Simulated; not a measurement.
# From TaN to TaAs

System: TaN (2 atoms in the cell).
Method of run 1: DFT r2SCAN, scalar-relativistic, plane waves, PAW, no spin polarisation.
System of run 2: TaAs (Fm-3m, 2 atoms in the cell).

On run 1: The structure derives from an entry of the Crystallography Open Database. On run 2: The structure was made by swapping elements on the sites of another compound; it need not be a known phase. It belongs to a series of runs on one base structure; here: N -> As on all its sites. Text and figures count atoms from 1; the logs count them from 0 in places.

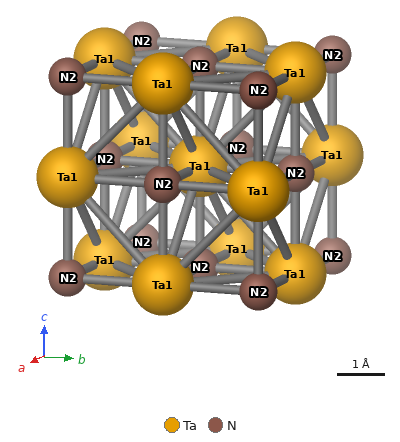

**Figure 1.** The structure (ball-and-stick view of the cell 4 times as large as that of the calculation, set on its symmetry axes, seen slightly off an axis; atoms are numbered from 1 in the order of the input). An atom can appear more than once, as a periodic image.

### The input, run 1
```yaml
crystal:
  lattice:
    - [0.0, 2.179, 2.179]
    - [2.179, 0.0, 2.179]
    - [2.179, 2.179, 0.0]
  atoms:
    - { symbol: Ta, position: [0.5, 0.5, 0.5] }
    - { symbol: "N", position: [0.0, 0.0, 0.0] }
basis:
  ecutwfc: 500
kpoints:
  mp_grid: { grid: [8, 8, 8] }
hamiltonian:
  xc: r2scan
scf:
  occupations: { method: gaussian, width: 0.1 }
output:
  forces: true
  stress: true
  eigenvalues: true
```

Command:
```bash
dft run input.yaml --threads 2 --pin off --max-ram 5120MiB --backend cpu --events-out ev --progress --plain --runs-dir out
```

Hardware: 2 threads of Intel Xeon @ 2.50GHz (Skylake/Cascade Lake), 189 GiB of memory available, shared host.

### Output, shortened to warnings, some set-up lines, iterations and results (run 1)
```
Basis set: ecut = 500 eV, 531 PW (Γ), exchange–correlation on 96×96×96 points (64 copies of the dense FFT grid, shifted against one another)
Symmetry: 48 space group operations
k-points: 29 of 512
Initial density: superposition of atomic densities (neutral atoms: chi_scale 0, normalization atom), corrected by the library's trained network
[...]
SCF iter   1: F=—  HF=-10330.936314 eV  |F-HF|=—  |Δ(HF+E_count)|=         —  Δρ=7.54e-3  dr2=3.89e-3  dr2_τ=1.46e-1  ethr=1.77e-3  ⟨swp⟩=5.9  Hψ=4738  notcnv=0  defer=9
SCF iter   2: F=—  HF=-10331.013900 eV  |F-HF|=—  |Δ(HF+E_count)|=   7.76e-2  Δρ=5.57e-3  dr2=3.77e-3  dr2_τ=2.42e-4  ethr=2.16e-5  ⟨swp⟩=2.0  Hψ=1152  notcnv=0  defer=66
SCF iter   3: F=—  HF=-10331.014923 eV  |F-HF|=—  |Δ(HF+E_count)|=   1.02e-3  Δρ=3.37e-3  dr2=1.55e-3  dr2_τ=2.55e-4  ethr=2.09e-5  ⟨swp⟩=2.0  Hψ=567  notcnv=0  defer=66
SCF iter   4: F=—  HF=-10331.014844 eV  |F-HF|=—  |Δ(HF+E_count)|=   7.85e-5  Δρ=1.89e-3  dr2=8.09e-4  dr2_τ=4.88e-5  ethr=8.60e-6  ⟨swp⟩=2.0  Hψ=585  notcnv=0  defer=66
SCF iter   5: F=—  HF=-10331.014705 eV  |F-HF|=—  |Δ(HF+E_count)|=   1.40e-4  Δρ=1.73e-4  dr2=6.77e-6  dr2_τ=4.80e-7  ethr=4.50e-6  ⟨swp⟩=2.2  Hψ=537  notcnv=0  defer=66
SCF iter   6: F=—  HF=-10331.014707 eV  |F-HF|=—  |Δ(HF+E_count)|=   2.13e-6  Δρ=4.92e-5  dr2=5.25e-7  dr2_τ=3.08e-8  ethr=3.76e-8  ⟨swp⟩=2.1  Hψ=563  notcnv=0  defer=66
SCF iter   7: F=-10331.014707 eV  HF=-10331.014707 eV  |F-HF|=7.21e-9  |Δ(HF+E_count)|=   4.75e-8  Δρ=8.06e-6  dr2=1.38e-8  dr2_τ=9.02e-10  ethr=5.56e-10  ⟨swp⟩=8.6  Hψ=2244  …
SCF 1 converged in 7 iterations: F = -10331.014707 eV  dr2 = 1.38e-8
SCF converged after 7 iterations
Free energy (F): -10331.014707 eV
Harris-Foulkes:  -10331.014707 eV  (|F-HF|=7.21e-9)
Internal energy: -10331.012199 eV  (E = F + TS)
E sigma→0 (E₀):  -10331.013453 eV
Entropy (-TS):   -0.002507 eV (-1.254 meV/atom)
Fermi energy:    22.475195 eV
--- Per-component energies (eV) ---
  E_band       = -49.356736
  E_kinetic    = 505.318516
  E_local      = -566.027128  (includes V_loc(G=0)·N_el)
  E_nonlocal   = 60.137969
  E_hartree    = 192.978311
  E_xc         = -266.456393
  E_vxc        = -309.627542  (∫ρ·V_xc dr)
  E_paw        = -8552.657160  (= ΣΔE_a)
  E_vpaw       = -141.109078  (= ΣTr[D̂ρ^β])
  E_aug_tail   = 0.000078  (compensation charges beyond the density's cutoff)
  E_vtau       = 15.993155  (kinetic-family band-sum trace: ∫τ·v_τ [+ j·A + Jᵃ·Aᵃ] dr)
  E_ewald      = -1703.520548
  E_core_change = -0.785845  (= ΣΔE_core)
  E_smearing   = -0.002507  (= −TS)
  E_closure    = -0.000000  (closes the sum)
  Σ components = -10331.014707   (vs F -10331.014707, Δ=0.00e0)
--- Forces (eV/Å), atoms counted from 1 ---
  atom   1  Ta     0.00000000    -0.00000000     0.00000000
  atom   2  N     -0.00000000     0.00000000     0.00000000
  max |Σ_I F_I| component: 2.83e-29 eV/Å
--- Stress (GPa, compression-positive) ---
        9.996318      -0.000000      -0.000000
        0.000000       9.996318      -0.000000
        0.000000       0.000000       9.996318
  P = ⅓ Tr σ = 9.9963 GPa (99.963 kbar)
```

The input of run 2 differs as follows (lines with − go, lines with + come):
```diff
-    - [0.0, 2.179, 2.179]
-    - [2.179, 0.0, 2.179]
-    - [2.179, 2.179, 0.0]
+    - [0.0, 2.4838517574, 2.4838517574]
+    - [2.4838517574, 0.0, 2.4838517574]
+    - [2.4838517574, 2.4838517574, 0.0]
-    - { symbol: "N", position: [0.0, 0.0, 0.0] }
+    - { symbol: As, position: [0.0, 0.0, 0.0] }
-  mp_grid: { grid: [8, 8, 8] }
+  mp_grid: { grid: [6, 6, 6] }
```

How does run 2 compare with run 1?

The total energies belong to different systems, so their difference says nothing on which is more stable or more accurate. The pressure goes from 10.00 to 38.38 GPa. The volume per atom goes from 10.35 to 15.32 Å³. The number of SCF iterations is the same. The irreducible k-points go from 29 to 16. The plane waves at Γ go from 531 to 749.

### Output, shortened to warnings, some set-up lines, iterations and results (run 2)
```
Basis set: ecut = 500 eV, 749 PW (Γ), exchange–correlation on 108×108×108 points (64 copies of the dense FFT grid, shifted against one another)
Symmetry: 48 space group operations
k-points: 16 of 216
Initial density: superposition of atomic densities (neutral atoms: chi_scale 0, normalization atom), corrected by the library's trained network
[...]
SCF iter   1: F=—  HF=-14808.295686 eV  |F-HF|=—  |Δ(HF+E_count)|=         —  Δρ=7.45e-3  dr2=2.21e-2  dr2_τ=2.89e-2  ethr=1.77e-3  ⟨swp⟩=5.8  Hψ=3165  notcnv=0  defer=4
SCF iter   2: F=—  HF=-14808.364601 eV  |F-HF|=—  |Δ(HF+E_count)|=   6.89e-2  Δρ=4.92e-3  dr2=7.74e-3  dr2_τ=5.05e-4  ethr=7.89e-5  ⟨swp⟩=2.0  Hψ=781  notcnv=0  defer=35
SCF iter   3: F=—  HF=-14808.365630 eV  |F-HF|=—  |Δ(HF+E_count)|=   1.03e-3  Δρ=2.46e-3  dr2=1.92e-3  dr2_τ=9.36e-5  ethr=2.76e-5  ⟨swp⟩=2.1  Hψ=381  notcnv=0  defer=35
SCF iter   4: F=—  HF=-14808.366344 eV  |F-HF|=—  |Δ(HF+E_count)|=   7.15e-4  Δρ=5.25e-4  dr2=7.83e-5  dr2_τ=6.44e-6  ethr=6.86e-6  ⟨swp⟩=2.0  Hψ=408  notcnv=0  defer=35
SCF iter   5: F=—  HF=-14808.366436 eV  |F-HF|=—  |Δ(HF+E_count)|=   9.13e-5  Δρ=1.84e-4  dr2=1.12e-5  dr2_τ=2.84e-7  ethr=2.80e-7  ⟨swp⟩=2.1  Hψ=413  notcnv=0  defer=35
SCF iter   6: F=—  HF=-14808.366455 eV  |F-HF|=—  |Δ(HF+E_count)|=   1.93e-5  Δρ=4.34e-5  dr2=5.49e-7  dr2_τ=1.00e-8  ethr=4.00e-8  ⟨swp⟩=2.1  Hψ=417  notcnv=0  defer=35
SCF iter   7: F=-14808.366455 eV  HF=-14808.366455 eV  |F-HF|=1.77e-8  |Δ(HF+E_count)|=   1.83e-7  Δρ=8.46e-6  dr2=1.58e-8  dr2_τ=4.59e-10  ethr=3.57e-10  ⟨swp⟩=9.6  Hψ=1722  …
SCF 1 converged in 7 iterations: F = -14808.366455 eV  dr2 = 1.58e-8
SCF converged after 7 iterations
Free energy (F): -14808.366455 eV
Harris-Foulkes:  -14808.366455 eV  (|F-HF|=1.77e-8)
Internal energy: -14808.349796 eV  (E = F + TS)
E sigma→0 (E₀):  -14808.358125 eV
Entropy (-TS):   -0.016660 eV (-8.330 meV/atom)
Fermi energy:    20.565285 eV
--- Per-component energies (eV) ---
  E_band       = -224.525947
  E_kinetic    = 483.580763
  E_local      = -1838.024029  (includes V_loc(G=0)·N_el)
  E_nonlocal   = -653.164952
  E_hartree    = 991.735381
  E_xc         = -283.774010
  E_vxc        = -313.704225  (∫ρ·V_xc dr)
  E_paw        = -10272.417279  (= ΣΔE_a)
  E_vpaw       = 97.436604  (= ΣTr[D̂ρ^β])
  E_aug_tail   = 0.000076  (compensation charges beyond the density's cutoff)
  E_vtau       = 15.880081  (kinetic-family band-sum trace: ∫τ·v_τ [+ j·A + Jᵃ·Aᵃ] dr)
  E_ewald      = -3234.072058
  E_core_change = -2.213688  (= ΣΔE_core)
  E_smearing   = -0.016660  (= −TS)
  E_closure    = 0.000000  (closes the sum)
  Σ components = -14808.366455   (vs F -14808.366455, Δ=0.00e0)
--- Forces (eV/Å), atoms counted from 1 ---
  atom   1  Ta     0.00000000    -0.00000000     0.00000000
  atom   2  As    -0.00000000     0.00000000     0.00000000
  max |Σ_I F_I| component: 3.90e-29 eV/Å
--- Stress (GPa, compression-positive) ---
       38.377395       0.000000       0.000000
        0.000000      38.377395       0.000000
       -0.000000       0.000000      38.377395
  P = ⅓ Tr σ = 38.3774 GPa (383.774 kbar)
```

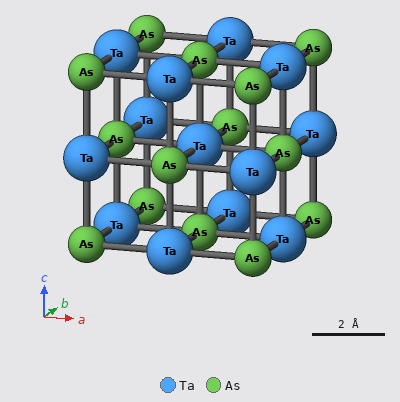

**Figure 2.** The input structure of run 2 (ball-and-stick view of the cell 4 times as large as that of the calculation, set on its symmetry axes, seen slightly off an axis). An atom can appear more than once, as a periodic image.

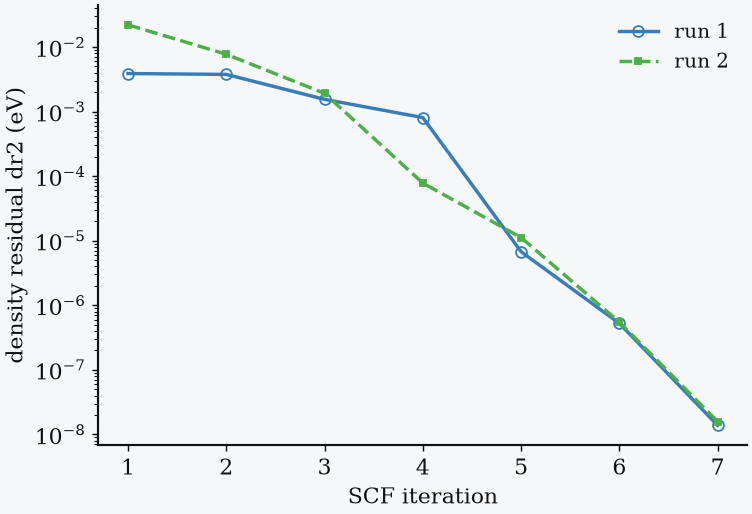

**Figure 3.** Convergence of the two runs: density residual dr2 against the SCF iteration. Run 1 takes 7 iterations in all, and run 2 takes 7.

### The two runs side by side

| quantity | run 1 | run 2 |
| --- | --- | --- |
| outcome | converged | converged |
| free energy per atom (eV) | −5165.5074 | −7404.1832 |
| energy per atom, smearing taken to zero (eV) | −5165.5067 | −7404.1791 |
| gap on the mesh (eV) | 0.00 | 0.00 |
| pressure (GPa) | 10.00 | 38.38 |
| volume per atom (Å³) | 10.35 | 15.32 |
| largest force (eV/Å) | 0.000 | 0.000 |
| SCF iterations | 7 | 7 |
| irreducible k-points | 29 | 16 |
| plane waves at Γ | 531 | 749 |
| wall time (shared host) | 3.5 s | 3.5 s |

For both runs: Spin–orbit coupling is left out, which matters for Ta. For run 1: The cell is under a pressure of 10.0 GPa at this level, so it is not at its volume of zero pressure. For run 2: The cell is under a pressure of 38 GPa at this level, so it is not at its volume of zero pressure.
